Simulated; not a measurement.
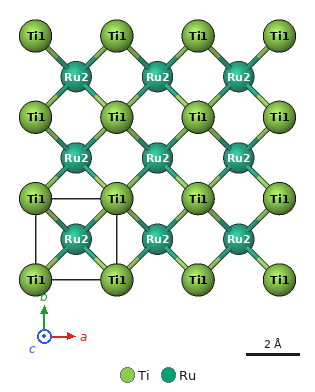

Starting structure of a crystal of TiRu (a generated structure, set up in Pm-3m) (coarse preliminary run). Style: ball-and-stick. Shown: the cell of the calculation, repeated 3 × 3 × 1 with one cell outlined, along the c axis.

Case: Hf → Ti on all its sites, cell and atoms relaxed.

Level of theory: DFT PBEsol, scalar-relativistic, plane waves, PAW.

Input file:
```yaml
crystal:
  lattice:
    - [3.1045536023, 0.0, 0.0]
    - [0.0, 3.1045536023, 0.0]
    - [0.0, 0.0, 3.1045536023]
  atoms:
    - { symbol: Ti, position: [0.0, 0.0, 0.0] }
    - { symbol: Ru, position: [0.5, 0.5, 0.5] }
basis:
  ecutwfc: 420
kpoints:
  mp_grid: { grid: [6, 6, 6] }
hamiltonian:
  xc: pbesol
scf:
  occupations: { method: gaussian, width: 0.1 }
output:
  forces: true
  stress: true
  eigenvalues: true
relax:
  adjacent_minimum: "off"
  f_tol: 0.05
  max_steps: 60
  cell: { stress_tol: 0.5 }
```

Launched with:
```bash
dft run input.yaml --threads 1 --pin off --max-ram 2560MiB --backend cpu --events-out ev --progress --plain --runs-dir out
```

Predict the outcome.

Answer. The energy falls by 64.3 meV per cell of the calculation in 2 accepted moves (4 points after the start). All forces vanish by symmetry, so only the cell relaxes. Pressure: −11.75 GPa at the start and 0.00 GPa at the end. The line search rejected the trial step at point 1 of the run, counted from 0. At 1 point the geometry stayed and the basis and grid were re-selected for the new cell (energy shift of 0.4 meV per cell of the calculation at most each time). The atoms keep their places relative to the cell (all moves are under 0.005 Å). The drawn cell changes as follows: a = b = c 3.105 → 3.046 Å (−1.9 %); the volume changes by −5.6 %. Near-neighbour distances that change, for instance: Ti1–Ti1 3.105 → 3.046 Å, Ti1–Ru2 2.689 → 2.638 Å. The space group stays Pm-3m (No. 221). Cost: 5.1 s on 1 thread of Arm Neoverse V1, with other jobs on the host, peak memory 0.27 GiB.

The end point in the same view:

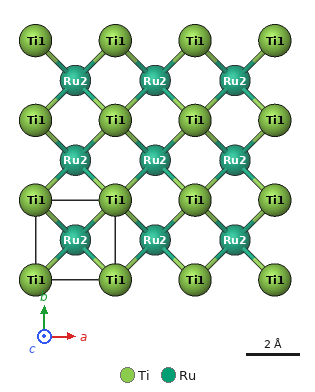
